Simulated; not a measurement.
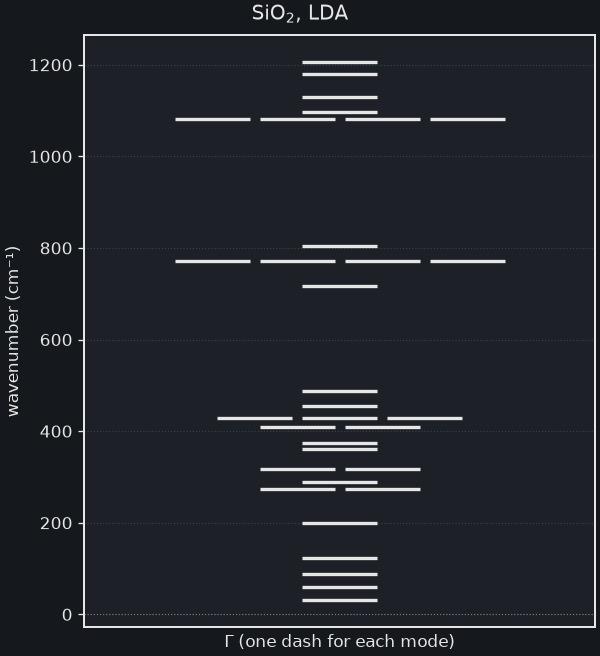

How it was computed, with an electronic-structure code: harmonic phonon frequencies at the zone centre with atoms at rest in the given cell, without the long-range term of polar modes, the three translations left out, imaginary frequencies are negative; plane waves with PAW datasets, Γ-centred k mesh. Level: LDA, no spin polarisation.

```csv
setting,value
wave cutoff,420 eV
k mesh,4×6×6
occupations,fixed
pressure,0 GPa
phonon method,linear response
```

The given structure:
```xyz
12
Lattice="8.2528 0.0000 0.0000 0.0000 4.3812 2.4787 0.0000 -4.3812 2.4787" Properties=species:S:1:pos:R:3 pbc="T T T"
Si    7.7358    1.4416    2.5009
Si    3.6094   -1.4416    2.5009
Si    4.6434    1.4416    2.5009
Si    0.5170   -1.4416    2.5009
O     0.0000    0.0000    2.9929
O     4.4820   -1.8937    1.2304
O     2.0632   -1.3770    2.0719
O     3.7708    1.8937    1.2304
O     6.1896    1.3770    2.0719
O     0.3556    1.8937    1.2304
O     4.1264    0.0000    2.9929
O     7.8972   -1.8937    1.2304
```

Zone-centre optical phonon frequencies (the three acoustic modes are left out) for SiO₂, space group Ama2 (No. 40).

No frequency is imaginary, so the structure is stable to these displacements (zone-boundary modes weren't tested here). The highest mode lies at 1205.9 cm⁻¹ (without the field of polar modes).

The LDA phonon run behind this took 4.8 min on 4 threads of Intel Xeon Platinum 8259CL (Skylake/Cascade Lake), with a peak memory of 2.5 GiB. Launch command: `dft run input.yaml --threads 4 --pin off --max-ram 12288MiB --backend cpu --events-out ev --progress --plain --runs-dir out`. The host was shared, so the time is rough. The program was a development build.
